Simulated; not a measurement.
# Fermi surface of Cr$_{2}$C (P-3m1)

```yaml
crystal:
  lattice:
    - [2.81554, 0.00000, 0.00000]
    - [-1.40777, 2.43833, 0.00000]
    - [0.00000, 0.00000, 4.23092]
  atoms:
    - { symbol: Cr, position: [0.66667, 0.33333, 0.24671] }
    - { symbol: Cr, position: [0.33333, 0.66667, 0.75329] }
    - { symbol: C, position: [0.00000, 0.00000, 0.50000] }
```

All numbers here come from DFT PBE, scalar-relativistic, plane waves, PAW; levels and slopes on a dense k mesh at the converged density. No spin polarisation. The levels come from a k mesh of 24×24×14 points. Cell and positions as given, without relaxation (residual pressure 4 GPa). The cell comes from a database of computed structures, not from a measurement.

### 1. The sheets

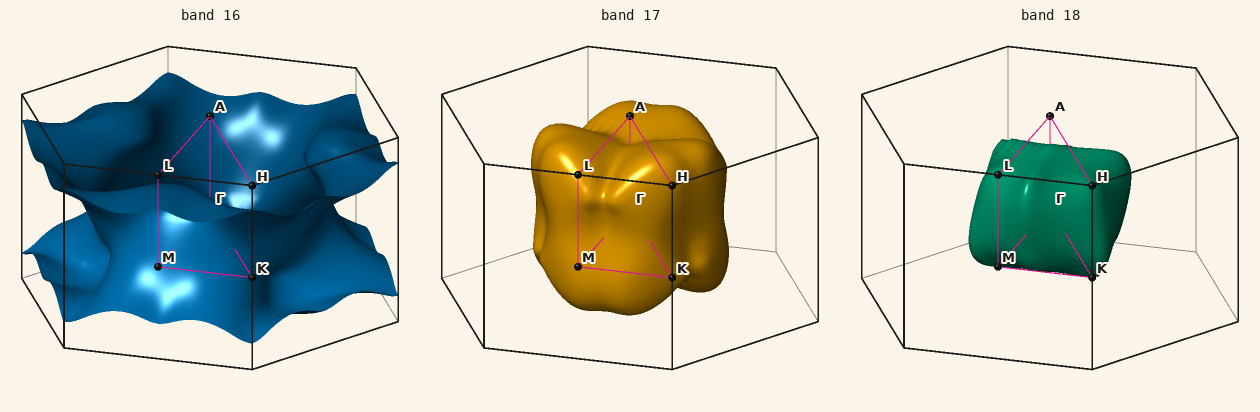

Computed Fermi surface of this crystal. Each panel holds one band. The brighter face of a sheet looks towards empty states.

Question: Summarise the topology of this Fermi surface.

Answer: Three bands cross the Fermi level; this is a three-dimensional metal.

Band 16: an open sheet between a filled part that runs through the repeated zones in all directions and an empty one that does so in two.
Band 17: one electron pocket centred at Γ (21 % of the zone).
Band 18: one electron pocket centred at Γ (8.4 % of the zone).

Question: What does the calculation give for N(E_F) and the Drude plasma frequency?

Answer: The density of states at the Fermi level is 2.2 states/eV per primitive cell. The intraband plasma frequencies along the cartesian axes x, y and z of the cell as given are 4.8, 4.8 and 6.1 eV.

### 2. Cuts and bands

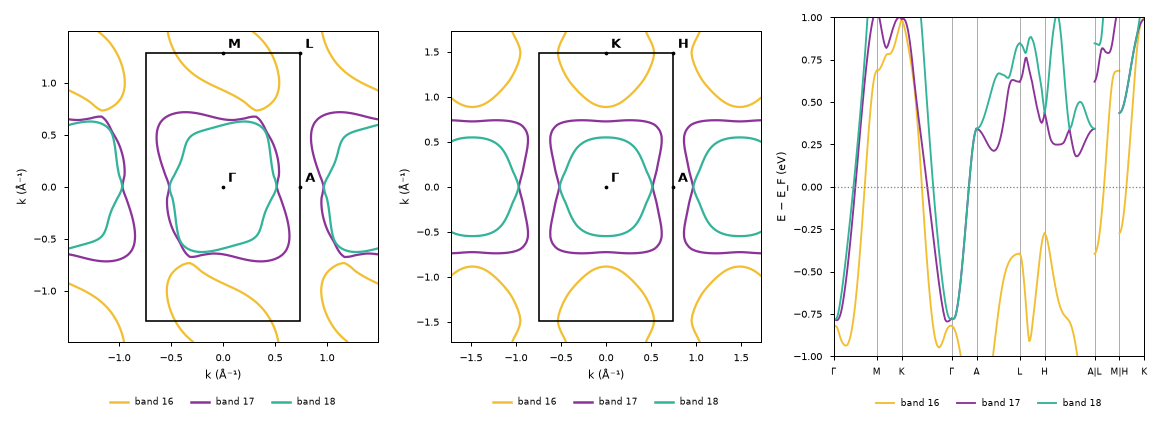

This crystal: cuts through the Fermi surface in the plane through Γ, A and M and the plane through Γ, A and K, and the bands that cross the Fermi level.

Question: Give each band's level at the labelled points, in eV from the Fermi level.

Answer:
| band | Γ | A | K | H | M | L |
| --- | --- | --- | --- | --- | --- | --- |
| band 16 | −0.82 | below | +0.99 | −0.27 | +0.69 | −0.40 |
| band 17 | −0.78 | +0.34 | +0.99 | +0.43 | above | +0.62 |
| band 18 | −0.78 | +0.34 | above | +0.43 | above | +0.85 |

Negative values are filled states; "above" and "below" lie outside the plotted window.

### 3. Speeds

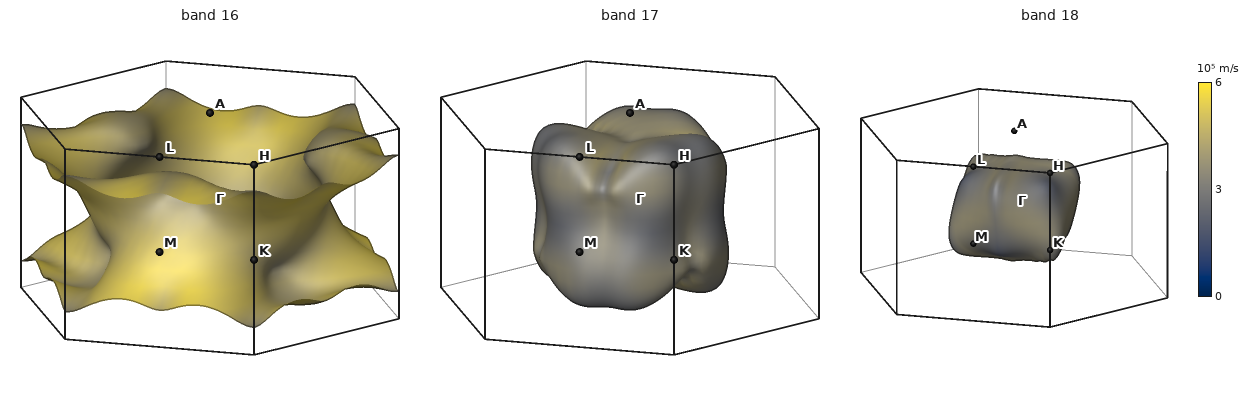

Fermi surface of this crystal, coloured by the Fermi speed.

Question: How fast are the electrons on each sheet?

Answer: Band 16: 3.9 to 5.4 × 10⁵ m/s over most of the sheet, 4.7 × 10⁵ m/s on average over states. Band 17: 2.6 to 3.9 × 10⁵ m/s over most of the sheet, 3.2 × 10⁵ m/s on average over states. Band 18: 2.4 to 3.7 × 10⁵ m/s over most of the sheet, 3.2 × 10⁵ m/s on average over states.

### 4. Weight on the atoms

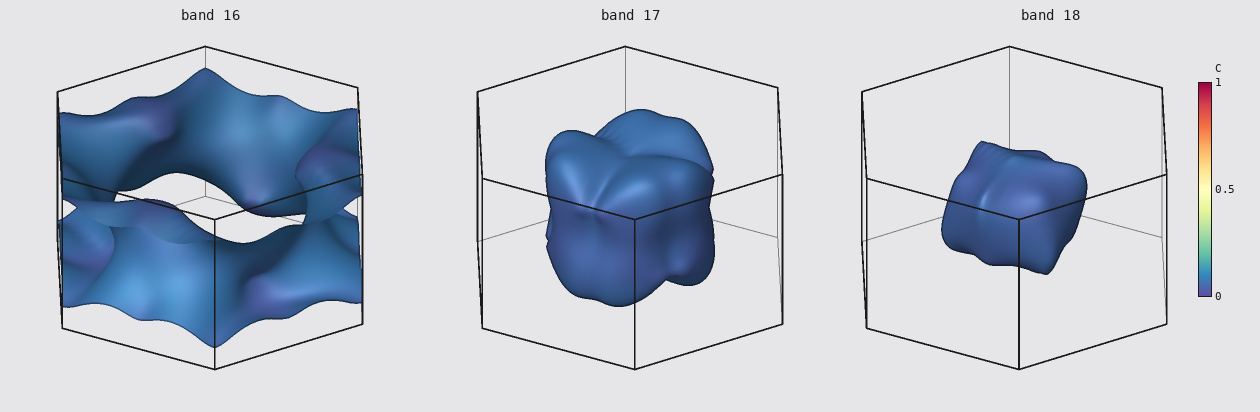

Fermi surface of this crystal, coloured by the weight of the states on C (Voronoi cells).

Question: On which elements do the states at the Fermi level lie?

Answer: Band 16: Cr (93 %); C holds 7 %. Band 17: Cr (94 %); C holds 6 %. Band 18: Cr (95 %); C holds 5 %.

A magnetic state wasn't tried and may lie lower. The mesh is coarse (steps of 0.11 Å⁻¹). Necks and pockets thinner than about two mesh steps aren't resolved, so separate pockets may in truth be joined.

Time for the whole run: 26 s on 1 thread of Arm Neoverse V2 (shared host), peak memory 0.48 GiB.
